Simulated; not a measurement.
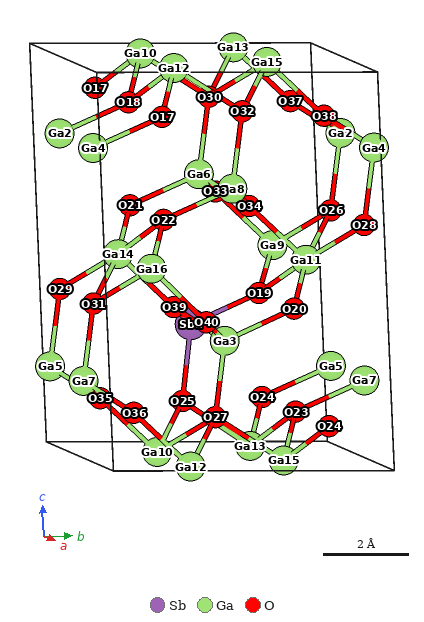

*The structure as given in the input (ball-and-stick view of the cell of the calculation, seen slightly off an axis; atoms are numbered from 1 in the order of the input).*

# Geometry relaxation, with input and output: Ga15SbO24 (part 1 of 4)

Ga15SbO24 (defect cell, 40 atoms in the cell), computed with DFT PBE, scalar-relativistic, plane waves, PAW, spin-polarised.

The structure derives from an entry of the Crystallography Open Database. Figures and captions count atoms from 1; the log counts them from 0 in places.

**The input**
```yaml
crystal:
  lattice:
    - [0.0, -6.0742, -1.0e-06]
    - [4.721011, 1.51855, 5.630009]
    - [-7.492989, 1.51855, 5.630009]
  atoms:
    - { symbol: Sb, position: [0.1961517973, 0.4856120528, 0.3092908107], spin: 0.5 }
    - { symbol: Ga, position: [0.44865, 0.9878, 0.8068] }
    - { symbol: Ga, position: [0.7015374025, 0.4853876524, 0.304280333] }
    - { symbol: Ga, position: [0.94865, 0.9878, 0.8068] }
    - { symbol: Ga, position: [0.05135, 0.0122, 0.1932] }
    - { symbol: Ga, position: [0.30135, 0.5122, 0.6932] }
    - { symbol: Ga, position: [0.55135, 0.0122, 0.1932] }
    - { symbol: Ga, position: [0.80135, 0.5122, 0.6932] }
    - { symbol: Ga, position: [0.078505, 0.81567, 0.49835] }
    - { symbol: Ga, position: [0.328505, 0.31567, 0.99835] }
    - { symbol: Ga, position: [0.578505, 0.81567, 0.49835] }
    - { symbol: Ga, position: [0.828505, 0.31567, 0.99835] }
    - { symbol: Ga, position: [0.171495, 0.68433, 0.00165] }
    - { symbol: Ga, position: [0.421495, 0.18433, 0.50165] }
    - { symbol: Ga, position: [0.671495, 0.68433, 0.00165] }
    - { symbol: Ga, position: [0.921495, 0.18433, 0.50165] }
    - { symbol: O, position: [0.02745, 0.2194, 0.8904] }
    - { symbol: O, position: [0.52745, 0.2194, 0.8904] }
    - { symbol: O, position: [0.275337859, 0.7138512865, 0.3929090931], spin: 0.5 }
    - { symbol: O, position: [0.77745, 0.7194, 0.3904] }
    - { symbol: O, position: [0.22255, 0.2806, 0.6096] }
    - { symbol: O, position: [0.72255, 0.2806, 0.6096] }
    - { symbol: O, position: [0.47255, 0.7806, 0.1096] }
    - { symbol: O, position: [0.97255, 0.7806, 0.1096] }
    - { symbol: O, position: [0.140224112, 0.4575949438, 0.1123445217], spin: 0.5 }
    - { symbol: O, position: [0.3908, 0.9549, 0.6083] }
    - { symbol: O, position: [0.6408, 0.4549, 0.1083] }
    - { symbol: O, position: [0.8908, 0.9549, 0.6083] }
    - { symbol: O, position: [0.1092, 0.0451, 0.3917] }
    - { symbol: O, position: [0.3592, 0.5451, 0.8917] }
    - { symbol: O, position: [0.6092, 0.0451, 0.3917] }
    - { symbol: O, position: [0.8592, 0.5451, 0.8917] }
    - { symbol: O, position: [0.06415, 0.6242, 0.6324] }
    - { symbol: O, position: [0.56415, 0.6242, 0.6324] }
    - { symbol: O, position: [0.31415, 0.1242, 0.1324] }
    - { symbol: O, position: [0.81415, 0.1242, 0.1324] }
    - { symbol: O, position: [0.18585, 0.8758, 0.8676] }
    - { symbol: O, position: [0.68585, 0.8758, 0.8676] }
    - { symbol: O, position: [0.4339255523, 0.3718803921, 0.3696399679], spin: 0.5 }
    - { symbol: O, position: [0.9251780199, 0.3700356076, 0.3673895556], spin: 0.5 }
magnetization:
  spin_polarized: true
basis:
  ecutwfc: 420
  fft_grid_basis: typed
kpoints:
  mp_grid: { grid: [2, 2, 1] }
hamiltonian:
  xc: pbe
  pseudopotentials: { kind: paw }
scf:
  occupations: { method: gaussian, width: 0.05 }
output:
  forces: true
  stress: false
  eigenvalues: false
  bader: false
  write_density: false
  volumetric_format: npy
  populations: true
relax:
  adjacent_minimum: "off"
  max_steps: 25
  f_tol: 0.05
```

Machine: 4 threads of Arm Neoverse N1, 98 GiB of memory available, shared host.

Launch command:
```bash
dft run input.yaml --threads 4 --pin off --max-ram 10240MiB --backend cpu --events-out ev --progress --plain --runs-dir out
```

**Output**
```
settings of this run that can trade accuracy for cost: output.eigenvalues: false. Do not mix this run's numbers with those of runs without the same settings; the input reference describes each key
Engine: dft, aarch64-unknown-linux-gnu
Pseudopotentials: kind: paw
Pseudopotential: Sb, paw, valence charge 15, recommended cutoff 420 eV (normal), Sb.paw
Pseudopotential: Ga, paw, valence charge 13, recommended cutoff 420 eV (normal), Ga.paw
Pseudopotential: O, paw, valence charge 6, recommended cutoff 420 eV (normal), O.paw
Functional definition: PBE
  parameter kappa = 0.804
  parameter beta = 0.06672455060314922
  exchange = pbe_x(kappa = kappa, mu = beta*pi^2/3)
  correlation = pbe_c(beta = beta)
Crystal: 40 atoms, lattice volume = 417.692 Å³
Basis set: ecut = 420 eV, 8183 PW (Γ), exchange–correlation on 90×108×128 points (8 copies of the dense FFT grid, shifted against one another)
Bands: 219, of which v1, the nominal top of the filled ones, is band 177 counted from 1 (176 counted from 0)
Symmetry: 1 space group operations
Space group: P1 (ITA 1), of the structure as read, at distance tolerance 7.5e-5 Å
Magnetic group: BNS 1.1 (UNI 1), of the structure as read, at distance tolerance 7.5e-5 Å
k-points: 4
Non-local potential: Sb, projectors of the file, l = 0: 2, l = 1: 2, l = 2: 2, l = 3: 2
Non-local potential: Ga, projectors of the file, l = 0: 2, l = 1: 2, l = 2: 3, l = 3: 1
Non-local potential: O, projectors of the file, l = 0: 2, l = 1: 2, l = 2: 1
PAW form: soft (Blöchl's): semilocal exchange-correlation on the pseudo side does not see the compensation charge
PAW one-centre angular grid: Sb, 590 points (default); XC on 64 Gauss nodes
PAW one-centre angular grid: Ga, 590 points (default); XC on 64 Gauss nodes
PAW one-centre angular grid: O, 110 points (default); XC on 64 Gauss nodes
Initial density: superposition of atomic densities (chi_scale 0.1, normalization cell, long waves kept (reshape's long-wave potential 0.05 eV rms))
Starting moments: Σ|m| = 2.5 μB on 5 of 40 sites
Initial wavefunctions: pseudopotential atomic-orbital guess
Functional: x = pbe(κ = 0.804, μ = 0.2195149727645171), c = pbe(β = 0.06672455060314922)
SCF iter   1: F=—  HF=-76864.344133 eV  |F-HF|=—  |Δ(HF+E_count)|=         —  Δρ=5.86e-2 (↑5.47e-2 ↓5.86e-2)  dr2=2.97e1  dr2_m=7.24e-1  M=0.500 μB ∫|m|=0.667 μB  β_m=0.30  ethr=3.10e-3  ⟨swp⟩=5.8  Hψ=6295  notcnv=0  defer=31
preconditioner: auto → Resta (q_TF=auto, 2.654 Å⁻¹)  ε∞=4.1  [insulator: Δε(μ)=0.131 eV  Ē_g=19.440 eV  σ=0.050 eV  W_gap=0.94  n_scr=128 (ndim 8)  ℏωp=34.2 eV  f_vac=0.000  D(μ)=1.04/eV (n_scr^D=0)  ε∞_Penn≈4.1]
spin=Collinear: Resta preconditioning applied to the charge; magnetization (m = ρ↑ − ρ↓) channel mixes plain (no charge-response kernel on spin).
SCF iter   2: F=—  HF=-76858.234288 eV  |F-HF|=—  |Δ(HF+E_count)|=    6.11e0  Δρ=3.83e-2 (↑3.52e-2 ↓3.83e-2)  dr2=1.10e1  dr2_m=4.63e-1  M=0.167 μB ∫|m|=0.413 μB  β_m=0.30  ethr=3.10e-3  ⟨swp⟩=3.0  Hψ=3426  notcnv=0  defer=279
preconditioner: auto → Kerker (q_TF=auto, 2.654 Å⁻¹)  [metal: Δε(μ)=0.025 eV  Ē_g=19.040 eV  σ=0.050 eV  W_gap=0.28  n_scr=128 (ndim 8)  ℏωp=34.2 eV  f_vac=0.000  D(μ)=6.12/eV (n_scr^D=30)]
spin=Collinear: Kerker preconditioning applied to the charge; magnetization (m = ρ↑ − ρ↓) channel mixes plain (no charge-response kernel on spin).
SCF iter   3: F=—  HF=-76855.020002 eV  |F-HF|=—  |Δ(HF+E_count)|=    3.21e0  Δρ=1.55e-2 (↑1.55e-2 ↓1.53e-2)  dr2=1.40e0  dr2_m=2.79e-1  M=0.000 μB ∫|m|=0.310 μB  β_m=0.30  ethr=3.10e-3  ⟨swp⟩=4.6  Hψ=2941  notcnv=0  defer=279
SCF iter   4: F=—  HF=-76854.599031 eV  |F-HF|=—  |Δ(HF+E_count)|=   4.21e-1  Δρ=8.16e-3 (↑8.16e-3 ↓6.73e-3)  dr2=2.47e-1  dr2_m=1.52e-1  M=0.000 μB ∫|m|=0.241 μB  β_m=0.30  ethr=3.94e-4  ⟨swp⟩=3.0  Hψ=3427  notcnv=0  defer=280
SCF iter   5: F=—  HF=-76854.675509 eV  |F-HF|=—  |Δ(HF+E_count)|=   7.65e-2  Δρ=5.55e-3 (↑5.55e-3 ↓5.33e-3)  dr2=1.12e-1  dr2_m=8.39e-2  M=0.000 μB ∫|m|=0.188 μB  β_m=0.30  ethr=6.98e-5  ⟨swp⟩=3.0  Hψ=2907  notcnv=0  defer=280
SCF iter   6: F=—  HF=-76854.722273 eV  |F-HF|=—  |Δ(HF+E_count)|=   4.68e-2  Δρ=4.03e-3 (↑3.30e-3 ↓4.03e-3)  dr2=4.51e-2  dr2_m=4.66e-2  M=0.000 μB ∫|m|=0.147 μB  β_m=0.30  ethr=3.15e-5  ⟨swp⟩=2.1  Hψ=2713  notcnv=0  defer=280
SCF iter   7: F=—  HF=-76854.726231 eV  |F-HF|=—  |Δ(HF+E_count)|=   3.96e-3  Δρ=2.83e-3 (↑2.50e-3 ↓2.83e-3)  dr2=1.09e-2  dr2_m=2.61e-2  M=0.000 μB ∫|m|=0.115 μB  β_m=0.30  ethr=1.27e-5  ⟨swp⟩=2.0  Hψ=2903  notcnv=0  defer=280
Mixer restart at iter 7: flushing history
spin-set hold released at iteration 7 (site moments contracting): the magnetisation degrees of freedom join the quasi-Newton model from the next iteration; the mixer history was flushed
SCF iter   8: F=—  HF=-76854.732738 eV  |F-HF|=—  |Δ(HF+E_count)|=   6.51e-3  Δρ=2.10e-3 (↑1.92e-3 ↓2.10e-3)  dr2=8.74e-3  dr2_m=1.47e-2  M=0.000 μB ∫|m|=0.091 μB  β_m=0.65  ethr=3.07e-6  ⟨swp⟩=1.5  Hψ=1622  notcnv=0  defer=280
preconditioner: auto → Resta (q_TF=auto, 2.654 Å⁻¹)  ε∞=4.5  [insulator: Δε(μ)=0.397 eV  Ē_g=18.365 eV  σ=0.050 eV  W_gap=1.00  n_scr=128 (ndim 8)  ℏωp=34.2 eV  f_vac=0.007  D(μ)=0.00/eV (n_scr^D=0)  ε∞_Penn≈4.5]
spin=Collinear: Resta preconditioning applied to the charge; magnetization (m = ρ↑ − ρ↓) channel mixes plain (no charge-response kernel on spin).
SCF iter   9: F=—  HF=-76854.739957 eV  |F-HF|=—  |Δ(HF+E_count)|=   7.22e-3  Δρ=2.08e-4 (↑2.08e-4 ↓1.91e-4)  dr2=1.02e-3  dr2_m=6.77e-5  M=0.000 μB ∫|m|=0.010 μB  β_m=0.77  ethr=2.47e-6  ⟨swp⟩=2.0  Hψ=2848  notcnv=0  defer=280
SCF iter  10: F=—  HF=-76854.739882 eV  |F-HF|=—  |Δ(HF+E_count)|=   7.43e-5  Δρ=1.11e-4 (↑1.11e-4 ↓9.78e-5)  dr2=1.44e-4  dr2_m=2.13e-6  M=-0.000 μB ∫|m|=0.002 μB  β_m=0.68  ethr=2.89e-7  ⟨swp⟩=2.0  Hψ=2865  notcnv=0  defer=280
SCF iter  11: F=-76854.739815 eV  HF=-76854.739817 eV  |F-HF|=2.44e-6  |Δ(HF+E_count)|=   6.51e-5  Δρ=3.50e-5 (↑3.36e-5 ↓3.50e-5)  dr2=1.90e-5  dr2_m=9.87e-8  M=-0.000 μB ∫|m|=0.000 μB  ethr=1.77e-8  ⟨swp⟩=2.0  Hψ=5825  notcnv=0
WARN: the starting moments were not kept: the SCF closed with an absolute magnetisation of 3.0e-4 μB, where they sum to 2.5 μB in size (5 sites). That is at most 0.1 of that sum. Measured as dr2_m measures the in/out step, that magnetisation stands 3.4e-9 eV from none, at or under the dr2_threshold of 6.3e-5 eV: it is no larger than a step whose dr2_m would equal this threshold. The system may hold no moment; this SCF shows only that its start led to no more than that. To try another start: raise the starting moments (crystal.atoms[].spin, magnetization.per_species, magnetization.initial_magnetization, or on a non-collinear deck that types none of these the spinor_matrix: blocks that start its atoms; where the total moment is fixed, keep their sum and leave initial_magnetization as it is; typed ones take the place of any that the run laid by itself, positive ones on a crystal's lanthanoids without a Hubbard term where scf.initial_density.shell_occupations: [] is typed) or, if the notice of its spin-set hold's release reads "site moments contracting" or "site moments show no strong build", lengthen the hold (scf.mixing.spin_hold: { on: { confirm: 4 } }). Each may lead to a state that holds a moment. A second SCF, from the converged charge density, with the starting moments and any scf.initial_density.shell_occupations laid on it anew, would have followed, and was not run: the deck does not ask for one (magnetization.retry_lost_moments is false, the default). To let it run, set magnetization.retry_lost_moments: true and run the deck again, where that key's refused combinations let it; where memory then withholds it, that run's warning says so.
SCF 1 converged in 11 iterations: F = -76854.739815 eV  dr2 = 1.90e-5
  greatest PAW one-centre occupation: 0.998 electrons in one spin orbital (limit 2), on the Sb atom at site 0 (counted from 0), in its partial waves of l = 2
relax step   1: F+E_penalty+E_count = -76854.73981490 eV  Δ(F+E_penalty+E_count) = +0.000e0 eV  max|allowed force component| = 5.483e0 eV/Å  Δτ_max = 0.0000 Å  (11 SCF iters, dr2 threshold 6.25e-5 eV, accepted)
Initial density: handed on by an earlier stage of this run
Starting moments: Σ|m| = 2.5 μB on 5 of 40 sites; this step starts from the density that it was given
Initial wavefunctions: those handed on with the density
iter 1 solved again at ethr=1.24e-4 eV; its pass at ethr=3.10e-3 eV (dr2=4.40e-1 eV) is discarded
SCF iter   1: F=—  HF=-76856.560766 eV  |F-HF|=—  |Δ(HF+E_count)|=         —  Δρ=9.26e-3 (↑8.51e-3 ↓9.26e-3)  dr2=4.39e-1  dr2_m=4.21e-2  M=0.000 μB ∫|m|=0.069 μB  β_m=0.30  ethr=1.24e-4  ⟨swp⟩=1.0  Hψ=6476  notcnv=0  defer=253
preconditioner: auto → Resta (q_TF=auto, 2.654 Å⁻¹)  ε∞=4.5  [insulator: Δε(μ)=0.736 eV  Ē_g=18.313 eV  σ=0.050 eV  W_gap=1.00  n_scr=128 (ndim 8)  ℏωp=34.2 eV  f_vac=0.006  D(μ)=0.00/eV (n_scr^D=0)  ε∞_Penn≈4.5]
spin=Collinear: Resta preconditioning applied to the charge; magnetization (m = ρ↑ − ρ↓) channel mixes plain (no charge-response kernel on spin).
SCF iter   2: F=—  HF=-76856.506392 eV  |F-HF|=—  |Δ(HF+E_count)|=   5.44e-2  Δρ=6.40e-3 (↑5.95e-3 ↓6.40e-3)  dr2=1.97e-1  dr2_m=2.28e-2  M=0.000 μB ∫|m|=0.052 μB  β_m=0.60  ethr=1.24e-4  ⟨swp⟩=2.0  Hψ=1528  notcnv=0  defer=253
SCF iter   3: F=—  HF=-76856.482164 eV  |F-HF|=—  |Δ(HF+E_count)|=   2.42e-2  Δρ=1.19e-3 (↑1.12e-3 ↓1.19e-3)  dr2=1.57e-2  dr2_m=8.11e-4  M=0.000 μB ∫|m|=0.011 μB  β_m=0.59  ethr=5.57e-5  ⟨swp⟩=2.1  Hψ=2933  notcnv=0  defer=253
SCF iter   4: F=—  HF=-76856.481735 eV  |F-HF|=—  |Δ(HF+E_count)|=   4.29e-4  Δρ=3.86e-4 (↑3.86e-4 ↓3.40e-4)  dr2=2.27e-3  dr2_m=5.22e-5  M=0.000 μB ∫|m|=0.004 μB  β_m=0.79  ethr=4.43e-6  ⟨swp⟩=2.0  Hψ=2813  notcnv=0  defer=284
SCF iter   5: F=—  HF=-76856.481706 eV  |F-HF|=—  |Δ(HF+E_count)|=   2.95e-5  Δρ=1.43e-4 (↑1.39e-4 ↓1.43e-4)  dr2=3.00e-4  dr2_m=2.48e-7  M=0.000 μB ∫|m|=0.001 μB  β_m=0.73  ethr=6.40e-7  ⟨swp⟩=2.0  Hψ=2778  notcnv=0  defer=284
SCF iter   6: F=-76856.481643 eV  HF=-76856.481654 eV  |F-HF|=1.07e-5  |Δ(HF+E_count)|=   5.22e-5  Δρ=4.99e-5 (↑4.99e-5 ↓4.95e-5)  dr2=3.53e-5  dr2_m=2.19e-7  M=0.000 μB ∫|m|=0.000 μB  ethr=2.82e-8  ⟨swp⟩=2.0  Hψ=5410  notcnv=0
the starting moments were not kept: the SCF closed with an absolute magnetisation of 2.5e-4 μB, where they sum to 2.5 μB in size (5 sites). That is at most 0.1 of that sum. Measured as dr2_m measures the in/out step, that magnetisation stands 6.8e-9 eV from none, at or under the dr2_threshold of 1.0e-4 eV: it is no larger than a step whose dr2_m would equal this threshold.
SCF 2 converged in 6 iterations: F = -76856.481643 eV  dr2 = 3.53e-5
[... from here on the iterations of each SCF are left out, up to the last one ...]
relax step   2: F+E_penalty+E_count = -76856.48164287 eV  Δ(F+E_penalty+E_count) = -1.742e0 eV  max|allowed force component| = 2.164e0 eV/Å  Δτ_max = 0.1537 Å  (6 SCF iters, dr2 threshold 1.00e-4 eV, accepted)
preconditioner: auto → Resta (q_TF=auto, 2.654 Å⁻¹)  ε∞=4.5  [insulator: Δε(μ)=1.167 eV  Ē_g=18.281 eV  σ=0.050 eV  W_gap=1.00  n_scr=128 (ndim 8)  ℏωp=34.2 eV  f_vac=0.007  D(μ)=0.00/eV (n_scr^D=0)  ε∞_Penn≈4.5]
spin=Collinear: Resta preconditioning applied to the charge; magnetization (m = ρ↑ − ρ↓) channel mixes plain (no charge-response kernel on spin).
the starting moments were not kept: the SCF closed with an absolute magnetisation of 3.7e-4 μB, where they sum to 2.5 μB in size (5 sites). That is at most 0.1 of that sum. Measured as dr2_m measures the in/out step, that magnetisation stands 1.5e-8 eV from none, at or under the dr2_threshold of 1.0e-4 eV: it is no larger than a step whose dr2_m would equal this threshold.
SCF 3 converged in 6 iterations: F = -76857.006013 eV  dr2 = 4.72e-5
relax step   3: F+E_penalty+E_count = -76857.00601253 eV  Δ(F+E_penalty+E_count) = -5.244e-1 eV  max|allowed force component| = 7.731e-1 eV/Å  Δτ_max = 0.2000 Å  (6 SCF iters, dr2 threshold 1.00e-4 eV, accepted)
preconditioner: auto → Resta (q_TF=auto, 2.654 Å⁻¹)  ε∞=4.5  [insulator: Δε(μ)=1.266 eV  Ē_g=18.262 eV  σ=0.050 eV  W_gap=1.00  n_scr=128 (ndim 8)  ℏωp=34.2 eV  f_vac=0.007  D(μ)=0.00/eV (n_scr^D=0)  ε∞_Penn≈4.5]
spin=Collinear: Resta preconditioning applied to the charge; magnetization (m = ρ↑ − ρ↓) channel mixes plain (no charge-response kernel on spin).
the starting moments were not kept: the SCF closed with an absolute magnetisation of 2.2e-4 μB, where they sum to 2.5 μB in size (5 sites). That is at most 0.1 of that sum. Measured as dr2_m measures the in/out step, that magnetisation stands 6.2e-9 eV from none, at or under the dr2_threshold of 7.6e-5 eV: it is no larger than a step whose dr2_m would equal this threshold.
SCF 4 converged in 5 iterations: F = -76857.072400 eV  dr2 = 6.01e-5
```

Time and hardware: the run behind this (40 atoms in its input) needed 4.3 min on 4 threads of Arm Neoverse N1. The machine was shared with other jobs. The program was a development build.
